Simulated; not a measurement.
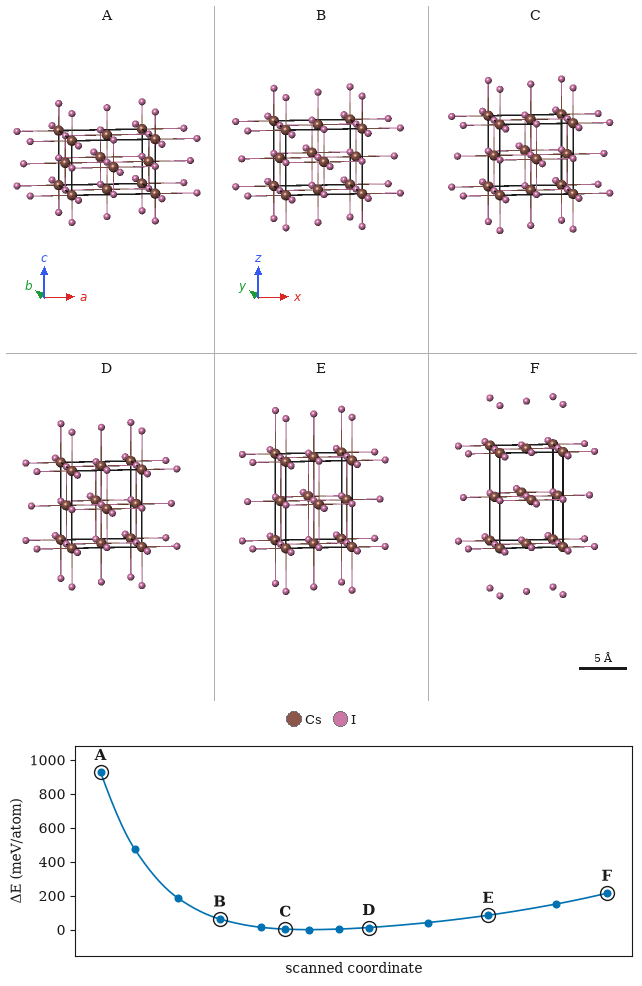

A scan of a crystal of CsI (Fm-3m) along one coordinate. x, y and z are the Cartesian axes of the input. The picture is a ball-and-stick view of the conventional cell (4 times the calculation's cell), seen along the b axis, with a slight tilt. Lengths and directions refer to the drawn axes.

Method: DFT LDA, scalar-relativistic, plane waves, PAW. (plane-wave cutoff 420 eV; k-point mesh 6 × 6 × 6; occupations gaussian; smearing width 0.05 eV; no spin polarisation). Energies (free energies at the smearing named) are counted from the cell as listed in its source, which wasn't relaxed.

Q: What is being scanned?

A: The ratio of the cell's length along z to its lengths across, counted as 1 for the reference, is changed at fixed volume (a tetragonal or Bain path), with the atoms kept at their fractional coordinates. In the frames the relative ratio is 0.65 (A), 0.85 (B), 0.96 (C), 1.10 (D), 1.30 (E), 1.50 (F). The lowest computed point lies at the relative ratio 1.00 (0 meV/atom). The unrelaxed reference is under a pressure of −1.3 GPa. The distortion takes the space group from Fm-3m to I4/mmm. At the relative ratio 1.50 the cell of the drawing goes a 7.810 → 6.823 Å, b 7.810 → 6.823 Å, c 7.810 → 10.234 Å.

Timing: 13 of the runs behind this (LDA single point; inputs of 2 atoms) needed 2 to 3.5 s of wall time each (median 3.4 s), on one thread (processor not recorded). The program was a development build.
